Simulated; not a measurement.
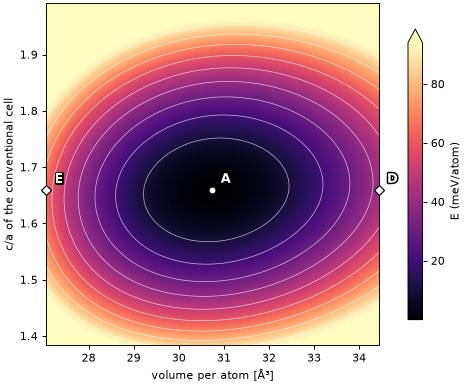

SrMg₂Sb₂ (P-3m1, No. 164; 5 atoms in the cell). The energy is mapped over volume and the cell's shape. Coordinates scanned: (1) volume per atom; (2) c/a of the conventional cell. Relaxed at each point: the atoms inside the fixed cell. The grid has 5 × 5 points. Points are written as (first, second). All energies are given in meV/atom relative to the lowest grid point. The band gap closes in part of the range. Method: DFT PBE, scalar-relativistic, plane waves, PAW. Settings: cutoff 520 eV, k-mesh 9×9×4 in the order of the run's cell vectors, gaussian smearing 0.05 eV, no spin polarisation.

The picture shows a smooth colour map with a few white contour lines, one colour for all values above the top of the scale, lettered points. Between grid points the surface is interpolated.

**Rank the lettered points by energy, lowest first.**

A (0 meV/atom), D (43 meV/atom), E (66 meV/atom).

The run behind this (5 atoms in its input) took 11 min (wall time) on one thread of Intel Xeon 6975P-C (Granite Rapids). The host was shared, and the program was a development build.
